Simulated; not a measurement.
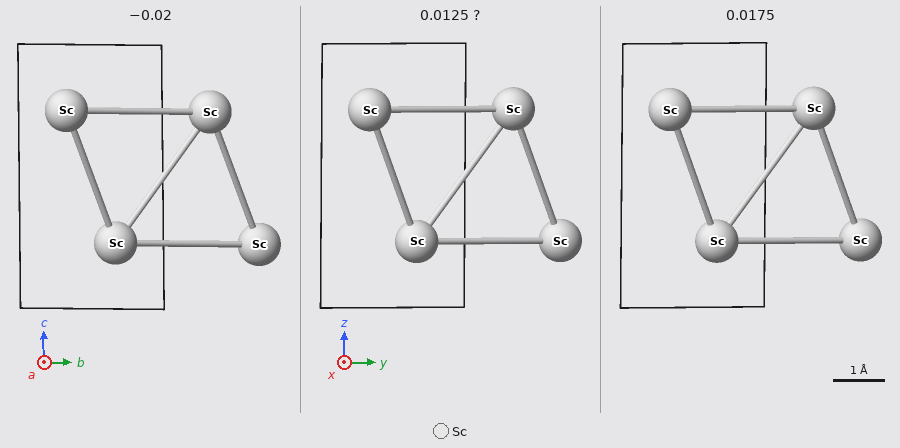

Solid Sc (P6_3/mmc): the cell is strained in shear in the yz plane, with the atoms kept at their fractional coordinates. x, y and z are the Cartesian axes of the input. The picture is a ball-and-stick view of the cell of the calculation, repeated 2 × 2 × 1 with one cell outlined, seen along the a axis.

Computed with DFT PBEsol, scalar-relativistic, plane waves, PAW. Set-up: plane-wave cutoff 420 eV; k-point mesh 18 × 18 × 10; occupations gaussian; smearing width 0.15 eV; no spin polarisation. Energies (free energies at the smearing named) are counted from the cell as listed in its source, which wasn't relaxed.

```csv
engineering shear strain,energy change (meV/atom)
−0.0200,0.81
−0.0100,0.20
0.0000,0.00
0.0025,0.01
0.0050,0.05
0.0075,0.11
0.0125,?
0.0150,0.45
0.0175,0.62
```

Q: Fill in the missing row.

A: A straight line between the two neighbours gives 0.34 meV/atom. A cubic through the four nearest rows (0.0050, 0.0075, 0.0150, 0.0175) gives, with Lagrange weights, (−0.2000)(0.05) + (0.5000)(0.11) + (1.0000)(0.45) + (−0.3000)(0.62) = 0.31 meV/atom. The calculation gives 0.32 meV/atom, so the cubic is 0.01 meV/atom too low and the straight line 0.02 meV/atom too high.

The whole profile:

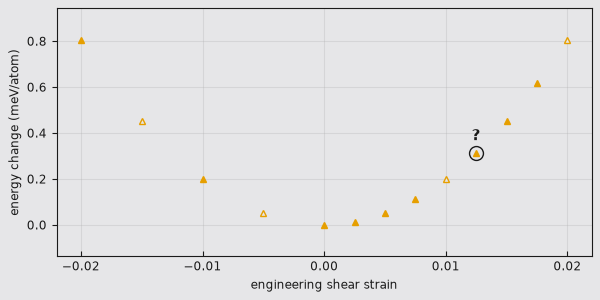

Time and hardware: 9 of the runs behind this (PBEsol single point; inputs of 2 atoms) needed 5.6 to 30 s of wall time each (median 23 s), on one thread of Arm Neoverse V2. Launch command: `dft run input.yaml --threads 1 --pin off --max-ram 2560MiB --backend cpu --events-out ev --progress --plain --runs-dir out`. The hosts were shared, so the times are rough. The program was a development build.
